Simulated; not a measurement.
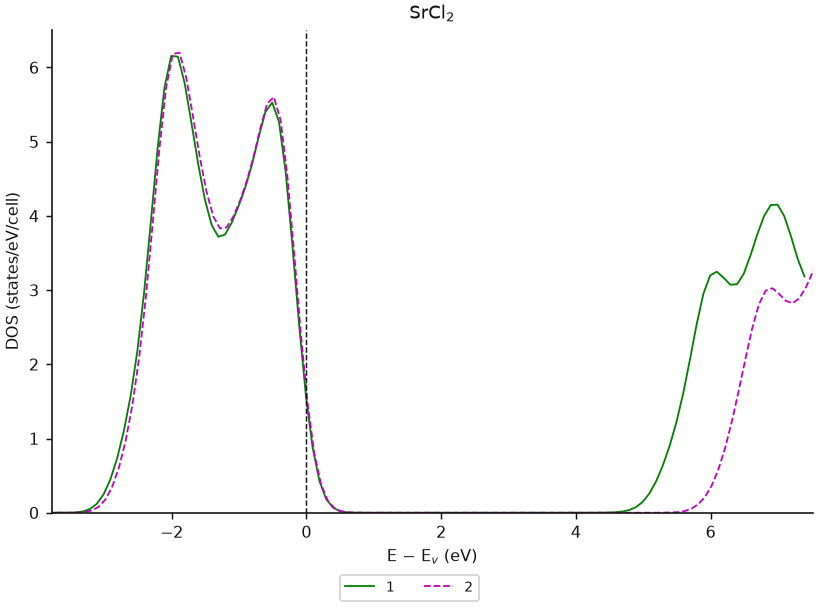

Total densities of states of fluorite-type SrCl$_{2}$, space group Fm-3m (No. 225), 3 atoms in the primitive cell (cubic a = 6.977 Å), by two methods on the same cell. The DOS curves are built from the levels of the k mesh with Gaussians 0.55 eV wide, which also blur the band edges; ripples of that width can come from the mesh. Each is counted from its own valence-band top.

**Which curve is which? The methods: r2SCAN, LDA.**

1 is LDA; 2 is r2SCAN. LDA gives a gap of 4.88 eV and r2SCAN gives a gap of 5.97 eV.

Settings. LDA: all-electron LAPW, no spin polarisation, no spin-orbit coupling, 7×7×7 k mesh, Fermi-Dirac smearing of 0.05 eV. r2SCAN: all-electron LAPW, no spin polarisation, no spin-orbit coupling, 7×7×7 k mesh, Fermi-Dirac smearing of 0.05 eV.

Gaps are the smallest over all k points computed. LDA, GGA and most meta-GGA functionals understate gaps.

Wall times with 3 atoms in the input: LDA band structure, 4.8 s; r2SCAN band structure, 5.9 s. They ran on 2 threads of Arm Neoverse V2. The times give a sense of scale, and aren't a controlled comparison. The hosts were shared, and the program was a development build.
